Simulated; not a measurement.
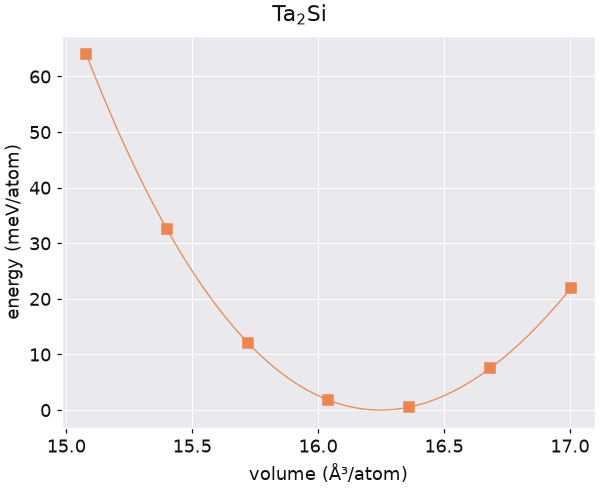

Plotted: energy against volume for Ta₂Si, space group I4/mcm (No. 140).

Structure:
```
CELL_PARAMETERS angstrom
-3.08776 3.08776 2.52364
3.08776 -3.08776 2.52364
3.08776 3.08776 -2.52364
ATOMIC_POSITIONS crystal
Ta 0.16359 0.66359 0.82719
Ta 0.33641 0.16359 0.50000
Ta 0.83641 0.33641 0.17281
Ta 0.66359 0.83641 0.50000
Si 0.75000 0.75000 0.00000
Si 0.25000 0.25000 0.00000
```

Computed with an electronic-structure code: plane-wave DFT, no spin polarisation; energies at scaled volumes of the given cell, shape and fractions fixed, counted from the fit's minimum, third-order Birch-Murnaghan fit. Level: PBE.

- k mesh: 7×7×7
- occupations: Fermi–Dirac
- smearing width: 0.05 eV
- potentials: built-in PAW
- wave cutoff: 420 eV
- density cutoff: 1680 eV

From this curve and the settings, what does the calculation give for the pressure at the same points?

The pressure falls from 18.72 GPa at volume 15.08 Å³/atom to −8.93 GPa at 17.00 Å³/atom, and changes sign near 16.25 Å³/atom.

```json
{"volume (Å³/atom)": "15.08", "pressure (GPa)": "18.72"}
{"volume (Å³/atom)": "15.40", "pressure (GPa)": "12.87"}
{"volume (Å³/atom)": "15.72", "pressure (GPa)": "7.59"}
{"volume (Å³/atom)": "16.04", "pressure (GPa)": "2.82"}
{"volume (Å³/atom)": "16.36", "pressure (GPa)": "-1.50"}
{"volume (Å³/atom)": "16.68", "pressure (GPa)": "-5.40"}
{"volume (Å³/atom)": "17.00", "pressure (GPa)": "-8.93"}
```

Limits of the calculation: the atomic fractions, and in a volume scan the shape, are frozen while scaling, which makes layered, chain and framework solids too stiff.

Time and hardware: the PBE equation of state behind this (6 atoms in its input) took 33 s of wall time on 2 threads of Arm Neoverse V1. The host was shared with other jobs. The program was a development build.
